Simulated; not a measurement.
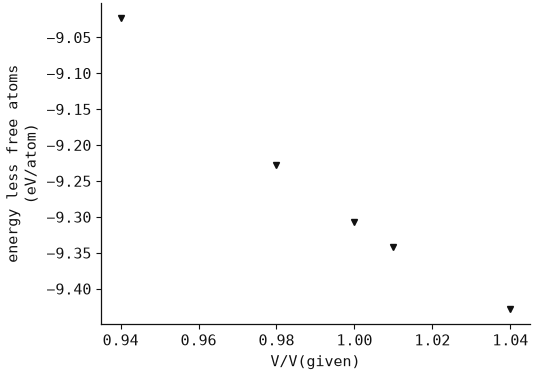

Plotted: energy less free atoms against V/V(given).

Calculation: periodic Kohn-Sham DFT of a crystal at fixed atoms, scaled to the stated factor times the given cell; pressure positive in compression, energy less spherical unpolarised free atoms. Level: PBE.

**For which of these solids was it computed?**
A. TaN, P6_3/mmc (No. 194), 9.9 Å³/atom
B. InSe, C2/m (No. 12), 26.1 Å³/atom
C. SnS₂, P-3m1 (No. 164), 20.5 Å³/atom

A, TaN: energy less free atoms from −9.4289 eV/atom to −9.0233 eV/atom. The others give: SnS₂, energy less free atoms from −4.3360 eV/atom to −4.1994 eV/atom; InSe, energy less free atoms from −3.4741 eV/atom to −3.4341 eV/atom.

For InSe, limits of the calculation: the atomic fractions, and in a volume scan the shape, are frozen while scaling, which makes layered, chain and framework solids too stiff.

For SnS₂, limits of the calculation: the volumes run don't bracket the minimum of the energy, so any equilibrium value is extrapolated; the atomic fractions, and in a volume scan the shape, are frozen while scaling, which makes layered, chain and framework solids too stiff.

For TaN, limits of the calculation: cell far from its zero-pressure volume; no spin-orbit coupling on heavy atoms; the volumes run don't bracket the minimum of the energy, so any equilibrium value is extrapolated; the atomic fractions, and in a volume scan the shape, are frozen while scaling, which makes layered, chain and framework solids too stiff.

Cost: 13 timed runs behind this (inputs of 3 to 4 atoms) took 15 s to 3.4 min of wall time each (median 76 s), on one thread of various Arm Neoverse and Intel Xeon processors. Launch command: `dft run input.yaml --threads 1 --pin off --max-ram 4096MiB --backend cpu --events-out ev --progress --plain --runs-dir out`. The hosts were shared with other jobs. The program was a development build.
